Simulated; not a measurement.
A periodic structure is given below.

```yaml
crystal:
  lattice:
    - [5.17892, 0.00000, 0.00000]
    - [-2.58946, 4.48508, 0.00000]
    - [0.00000, 0.00000, 2.89600]
  atoms:
    - { symbol: Ta, position: [0.33333, 0.66667, 0.50000] }
    - { symbol: Ta, position: [0.66667, 0.33333, 0.50000] }
    - { symbol: Ta, position: [0.00000, 0.00000, 0.00000] }
    - { symbol: N, position: [0.39337, 0.00000, 0.00000] }
    - { symbol: N, position: [0.60663, 0.60663, 0.00000] }
    - { symbol: N, position: [0.00000, 0.39337, 0.00000] }
```

Question: Say what kind of structure these coordinates give.

Answer: The structure is one of TaN. The lattice is primitive hexagonal and the space group P-62m (No. 189). Counting shared atoms by their share gives 3 Ta, 3 N, or 6 atoms. Around each N lie five Ta at 2.04 to 2.15 Å. Ta takes two kinds of site: 2d with six N and five Ta (2.15 Å to N, 2.90 to 2.99 Å to Ta); 1a with three N and two Ta in a distorted trigonal bipyramidal arrangement (2.04 Å to N, 2.90 Å to Ta). Some metal-metal contacts may not be counted. The bonds build a three-dimensional framework.

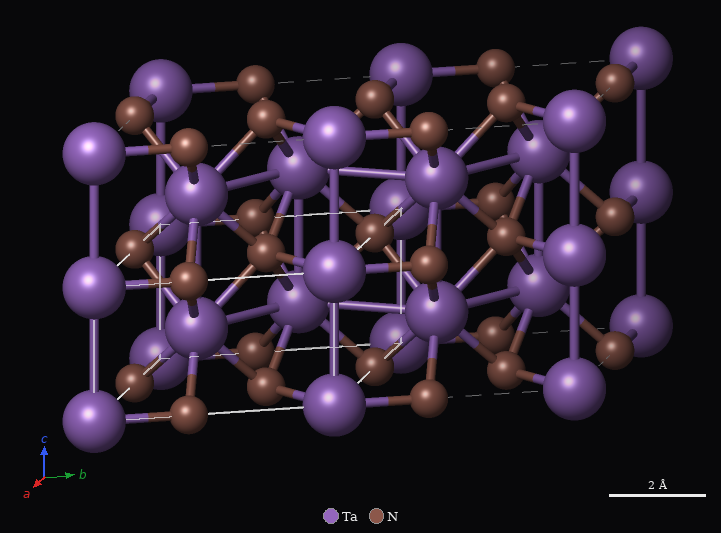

The figure gives a ball-and-stick picture of the atoms, viewed slightly off an axis. The solid frame is a single conventional unit cell within a 1×2×2 block. Colours: tantalum purple, nitrogen brown.

The structure comes from a structure based on an entry of the Crystallography Open Database. It is drawn as it came out of a relaxation with the program, DFT PBEsol, scalar-relativistic, plane waves, PAW.

Cost: a run of the PBEsol cell relaxation behind this (6 atoms in its input) took 6.9 min of wall time on one thread of Arm Neoverse N1, with a peak memory of 0.49 GiB. Command: `dft run input.yaml --threads 1 --pin off --max-ram 2560MiB --backend cpu --events-out ev --progress --plain --runs-dir out`. The host was shared with other jobs. The program was a development build.
